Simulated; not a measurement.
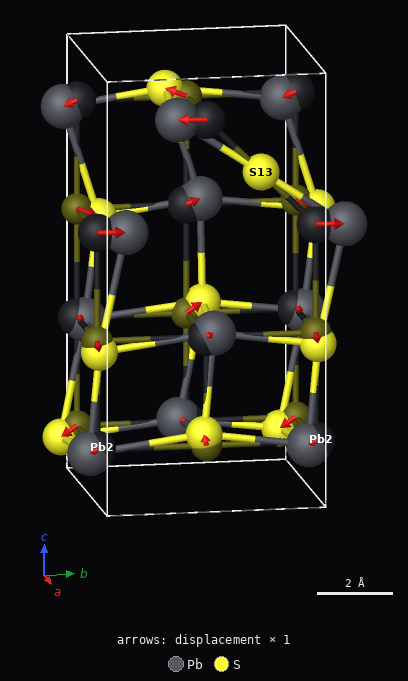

This is a relaxation of a defect cell of composition Pb₈S₇ (started half-way along a vacancy jump, in the symmetry of that start). The starting structure is drawn faded, the final one solid; red arrows show the displacements, at their true length.

Style: ball-and-stick. Shown: the cell of the calculation, slightly off an axis.

Computed with an electronic-structure code, DFT PBE+D3(BJ), scalar-relativistic, plane waves, PAW. (plane-wave cutoff 420 eV; k-point mesh 4 × 4 × 2; occupations gaussian; smearing width 0.05 eV; no spin polarisation; atoms relaxed in a fixed cell; force threshold 0.02 eV/Å; at most 60 steps)

Question: What did the optimiser do to the structure, and how much energy did it gain?

Answer: The largest moves, 0.79 Å, are those of Pb atoms. By element the largest moves are Pb 0.79 Å, S 0.63 Å. The cell stays as it was. Some distances before and after: Pb–S 2.098 → 2.725 Å, Pb–S 2.967 → 3.327 Å, Pb–S 2.967 → 3.249 Å, Pb–S 2.967 → 3.212 Å. Among the angles between lasting bonds that change: Pb–S–Pb 90.0° → 105.5°, S–Pb–S 180.0° → 164.6°, Pb–S–Pb 180.0° → 164.6°. Over 12 accepted moves (13 points after the start) the energy falls by 4.238 eV per cell of the calculation. The largest force component goes from 7.4 to 0.0091 eV/Å. The line search rejected the trial step at point 8 of the run, counted from 0.

Limits of the set-up: the periodic images lie only 5.9 Å apart, so the values are limited by the cell's size.

Time and hardware: the PBE+D3(BJ) relaxation behind this (15 atoms in its input) took 2.5 min of wall time on 4 threads (processor not recorded). The command was `dft run input.yaml --threads 4 --pin off --max-ram 9216MiB --backend cpu --events-out ev --progress --plain --runs-dir out`. The program was a development build.
